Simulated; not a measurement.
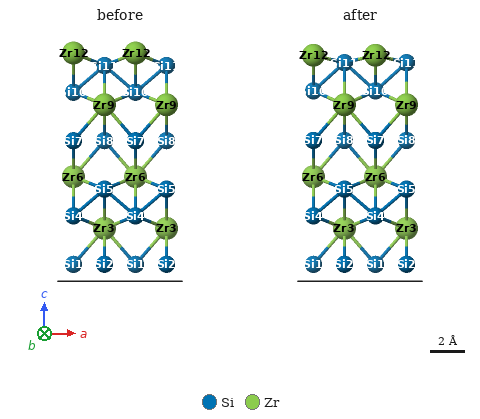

The structure of a slab of composition ZrSi$_{2}$ (cut from the Cmcm phase) before (left) and after (right) a constrained relaxation, at one scale.

A ball-and-stick model of the 2 × 2 repeat of the cell, outlined in the plane, without the vacuum, seen along the b axis.

Case: clean slab, lower half held. The slab is the (0 1 0) face of ZrSi2. 6 atoms are held fixed.

Computed with DFT PBEsol, scalar-relativistic, plane waves, PAW. Settings: plane-wave cutoff 420 eV; k-point mesh 8 × 8 × 1; occupations gaussian; smearing width 0.1 eV; no spin polarisation; dipole correction; atoms relaxed in a fixed cell; force threshold 0.03 eV/Å; at most 70 steps.

### Summarise the run.

The largest move is that of Si11, 0.17 Å along the normal (+c). Largest moves by element: Si 0.17 Å, Zr 0.13 Å. The cell doesn't change. Some distances before and after: Si10–Zr12 2.952 → 2.787 Å, Zr9–Si11 2.952 → 3.090 Å, Zr9–Zr12 3.557 → 3.446 Å, Si11–Zr12 2.695 → 2.628 Å. Bond angles that change, for instance: Si11–Zr12–Si11 148.2° → 160.9°, Si10–Zr12–Si11 102.1° → 109.6°, Si10–Zr12–Si10 77.0° → 82.5°. After 4 geometry steps the energy has fallen by 0.172 eV per cell of the calculation. Largest force component left free by the constraints: 1.3 eV/Å at the start, 0.026 eV/Å at the end. The run took 2.7 min on 1 thread of Intel(R) Xeon(R) 6975P-C (Granite Rapids), on a shared host, peak memory 0.77 GiB.
